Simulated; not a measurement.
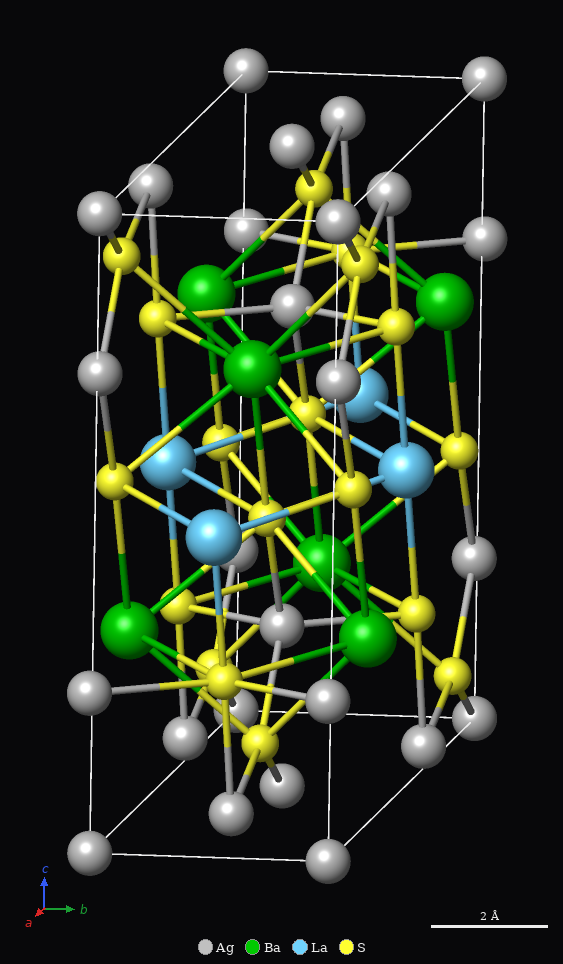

Shown here is a ball-and-stick view of the crystal, taken slightly off an axis. The parallelepiped is the conventional unit cell. Cell: a = 13.83 Å, b = 4.21 Å, c = 11.15 Å, α = 90.00°, β = 94.81°, γ = 90.00°.

Note that this is a structure as deposited in the Crystallography Open Database, scaled to 98.4 % of the listed volume, and that it hasn't been relaxed. It was run through an electronic-structure code as a DFT input.

**Describe the arrangement of the atoms.**

The solid is Ba2LaAg5S6. The symmetry is that of C2/m (No. 12), on a base-centred monoclinic lattice. The cell holds 28 atoms (4 Ba, 2 La, 10 Ag, 12 S), Z = 2. Ba is linked to seven S at about 3.2 Å. Each La atom is coordinated by six S in an octahedral arrangement at about 2.9 Å. Ag takes three kinds of site: 4i with four S in a distorted tetrahedral arrangement at about 2.6 to 2.7 Å; 2a with two S in a linear arrangement at about 2.4 Å; 4i with four S at about 2.5 to 2.8 Å. S takes three kinds of site: 4i with five Ag and two Ba (about 2.4 to 2.8 Å to Ag, 3.2 Å to Ba); 4i with three Ba, two La and one Ag in a distorted octahedral arrangement (about 3.2 Å to Ba, 2.9 Å to La, 2.6 Å to Ag); 4i with three Ag, two Ba and one La in a distorted octahedral arrangement (about 2.6 Å to Ag, 3.2 Å to Ba, 2.9 Å to La). Not all metal-metal contacts are counted. The bonds build a three-dimensional framework.

Calculation details: unnamed code, DFT, PAW plane waves, LDA; plane waves to 420 eV, k-points about 0.26 Å⁻¹ apart, cold smearing of 0.08 eV, no spin polarisation.

**Is the electronic structure metallic or gapped?**

A semiconductor at this level, with a gap of 1.18 eV on the k-mesh.

**How are the electrons shared out in a Bader analysis?**

Ba +1.39 e; La +1.74 e; Ag +0.20 to +0.27 e; S -1.16 to -0.76 e.

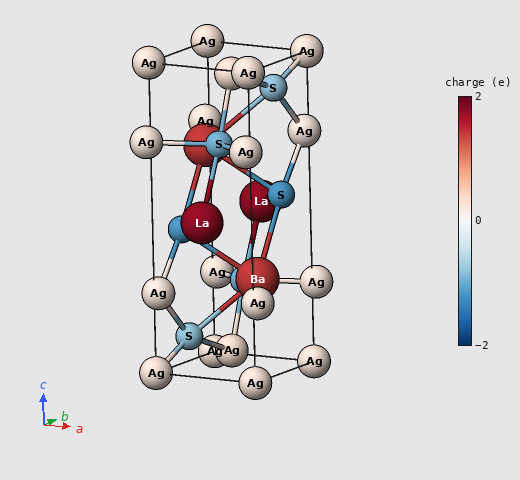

The atoms coloured by those charges. The run's cell of 14 atoms is drawn in a reduced setting, so axes and origin can differ from the first picture.

**Do the forces and the stress vanish for this geometry?**

No. The largest force is 0.20 eV/Å, on S. The pressure is -3.2 GPa, so the cell would contract.

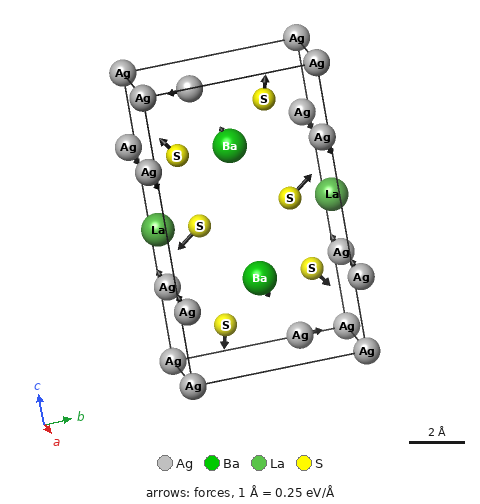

The forces as arrows. The run's cell of 14 atoms is drawn in a reduced setting, so axes and origin can differ from the first picture.

Cost: the run behind this (14 atoms in its input) took 4.3 min of wall time on one thread (processor not recorded). The program was a development build.
